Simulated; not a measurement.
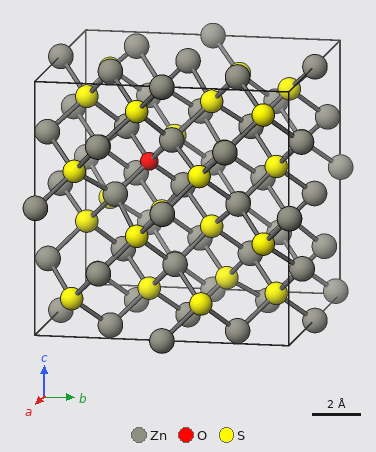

A defect cell of composition Zn16S15O (cell charge −1), before the relaxation. A ball-and-stick model of the conventional cell (2 times the calculation's cell), seen slightly off an axis. Lengths and directions refer to the drawn axes.

Case: O on a S site (d), charge -1, atoms relaxed at the host's cell.

Theory: DFT PBE, scalar-relativistic, plane waves, PAW.

Input
```yaml
crystal:
  lattice:
    - [-5.4423087469, -5.4423087469, 5.4423087469]
    - [5.4423087469, 5.4423087469, 5.4423087469]
    - [-5.4423087469, 5.4423087469, -5.4423087469]
  atoms:
    - { symbol: Zn, position: [0.2223027451, 0.4723027451, 0.2223027451], spin: 0.2 }
    - { symbol: Zn, position: [0.5023125146, 0.4979839935, 0.0] }
    - { symbol: Zn, position: [0.2479839935, 0.7523125146, 0.0] }
    - { symbol: Zn, position: [0.7520160065, 0.5043285211, 0.7520160065] }
    - { symbol: Zn, position: [0.4976874854, 0.7476874854, 0.7456714789] }
    - { symbol: Zn, position: [0.2543285211, 0.0020160065, 0.7520160065] }
    - { symbol: Zn, position: [0.0, 0.4979839935, 0.5023125146] }
    - { symbol: Zn, position: [0.7456714789, 0.7476874854, 0.4976874854] }
    - { symbol: Zn, position: [0.4976874854, -0.0043285211, 0.4976874854] }
    - { symbol: Zn, position: [0.2479839935, 0.25, 0.5023125146] }
    - { symbol: Zn, position: [0.0, 0.7523125146, 0.2479839935] }
    - { symbol: Zn, position: [0.7520160065, 0.0020160065, 0.2543285211] }
    - { symbol: Zn, position: [0.5023125146, 0.25, 0.2479839935] }
    - { symbol: Zn, position: [0.0, 0.0276972549, 0.0], spin: 0.2 }
    - { symbol: Zn, position: [0.7776972549, 0.25, 0.0], spin: 0.2 }
    - { symbol: Zn, position: [0.0, 0.25, 0.7776972549], spin: 0.2 }
    - { symbol: O, position: [0.0, 0.25, 0.0], spin: 0.2 }
    - { symbol: S, position: [0.2458787245, 0.25, 0.7542779573] }
    - { symbol: S, position: [0.0, 0.4958787245, 0.7542779573] }
    - { symbol: S, position: [0.5, 0.25, 0.5] }
    - { symbol: S, position: [0.2457220427, 0.4957220427, 0.4916007671] }
    - { symbol: S, position: [0.0, 0.75, 0.5] }
    - { symbol: S, position: [0.7542779573, 0.25, 0.2458787245] }
    - { symbol: S, position: [0.4916007671, 0.4957220427, 0.2457220427] }
    - { symbol: S, position: [0.2457220427, 0.7416007671, 0.2457220427] }
    - { symbol: S, position: [0.0, 0.0042779573, 0.2458787245] }
    - { symbol: S, position: [0.7542779573, 0.4958787245, 0.0] }
    - { symbol: S, position: [0.5, 0.75, 0.0] }
    - { symbol: S, position: [0.2458787245, 0.0042779573, 0.0] }
    - { symbol: S, position: [0.7541212755, 0.7583992329, 0.7541212755] }
    - { symbol: S, position: [0.5083992329, 0.0041212755, 0.7541212755] }
    - { symbol: S, position: [0.7541212755, 0.0041212755, 0.5083992329] }
  host:
    lattice:
      - [0.0, 2.7211543734, 2.7211543734]
      - [2.7211543734, 0.0, 2.7211543734]
      - [2.7211543734, 2.7211543734, 0.0]
    atoms:
      - { symbol: Zn, position: [0.0, 0.0, 0.0] }
      - { symbol: S, position: [0.25, 0.25, 0.25] }
total_charge: -1
basis:
  ecutwfc: 420
  xc_grid: 2
kpoints:
  mp_grid: { grid: [2, 2, 2], shift: [0.5, 0.5, 0.5] }
hamiltonian:
  xc: pbe
scf:
  occupations: { method: gaussian, width: 0.01 }
output:
  forces: true
  stress: false
  eigenvalues: true
  populations: true
  charged_corrections:
    defect_position: [0.0, 0.25, 0.0]
    epsilon: [[9.3732, 0.0, 0.0], [0.0, 9.3732, 0.0], [0.0, 0.0, 9.3732]]
magnetization:
  spin_polarized: true
relax:
  adjacent_minimum: "off"
  f_tol: 0.025
  max_steps: 45
```

Run as
```bash
dft run input.yaml --threads 4 --pin off --max-ram 10240MiB --backend cpu --events-out ev --progress --plain --runs-dir out
```

### Where does the relaxation end?

The largest moves, 0.041 Å, are those of Zn1, Zn14, Zn15 and Zn16. Zn14 goes along [1 −1 1]. By element the largest moves are Zn 0.041 Å, S 0.019 Å. O stays in place. The cell doesn't change. Near-neighbour distances that change, for instance: Zn14–O17 2.096 → 2.054 Å, Zn14–S26 2.400 → 2.434 Å, Zn10–S18 2.382 → 2.370 Å. Over 2 accepted moves (3 points after the start) the energy falls by 60.3 meV per cell of the calculation. The largest force component goes from 0.26 to 0.016 eV/Å. 1 step only repeated the SCF at the same geometry.

Limits of the set-up: the cell is charged, on a uniform background, and energies carry no finite-size correction.

Cost: a run of the PBE relaxation behind this (32 atoms in its input) took 67 s of wall time on 4 threads of Intel Xeon Platinum 8488C (Sapphire Rapids), with a peak memory of 2.4 GiB. The machine was shared, so the time is rough. The program was a development build.
